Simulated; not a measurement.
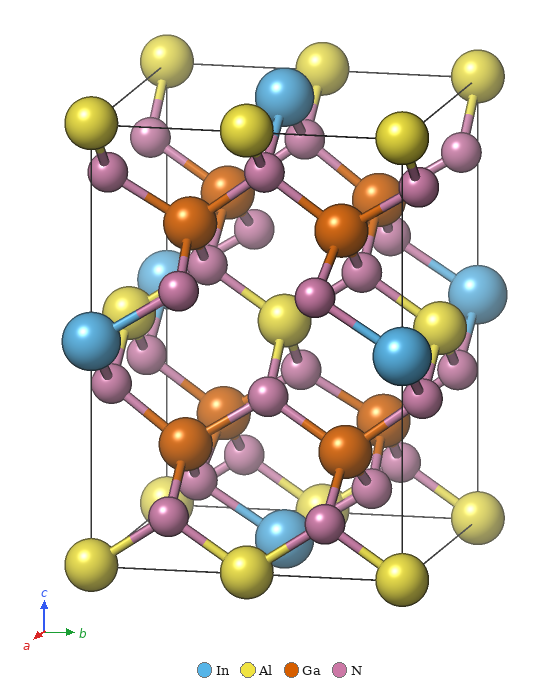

The image is a ball-and-stick drawing of a crystal, viewed slightly off an axis. One conventional unit cell is outlined, and atoms on its boundary appear in each equivalent place.

Cell dimensions are a = 6.337 Å, b = 6.337 Å, c = 8.926 Å, α = 90.00°, β = 90.00°, γ = 90.00°.

Connected in the drawing: Al–N up to 2.37 Å, Ga–N up to 2.41 Å, In–N up to 2.77 Å (cut-off distances).

The composition is Al$_{2}$InGa$_{4}$N$_{8}$.

Question: Which of the Bravais lattices applies?

Answer: Body-centred orthorhombic.

Question: What is the coordination of Al?

Answer: Four N in a distorted tetrahedral arrangement at about 1.9 Å.

Question: What surrounds each Ga atom?

Answer: Each Ga has four N in a distorted tetrahedral arrangement at about 1.9 Å.

Question: Does the bonding give isolated units, chains, sheets or a framework?

Answer: The bonds build a three-dimensional framework.

Provenance: a structure listed in the Materials Project, repeated into a supercell with a point defect put in. Earlier steps of the study may have refined or changed the cell and positions. A calculation with the program used it as input.

Time and hardware: a run of the PBE path search behind this (15 atoms in its input) needed 33 min of wall time on 4 threads of AMD EPYC 9R45 (Zen 5), with a peak memory of 2.5 GiB. Launch command: `dft run input.yaml --threads 4 --pin off --max-ram 10240MiB --backend cpu --events-out ev --progress --plain --runs-dir out`. The host was shared with other jobs. The program was a development build.
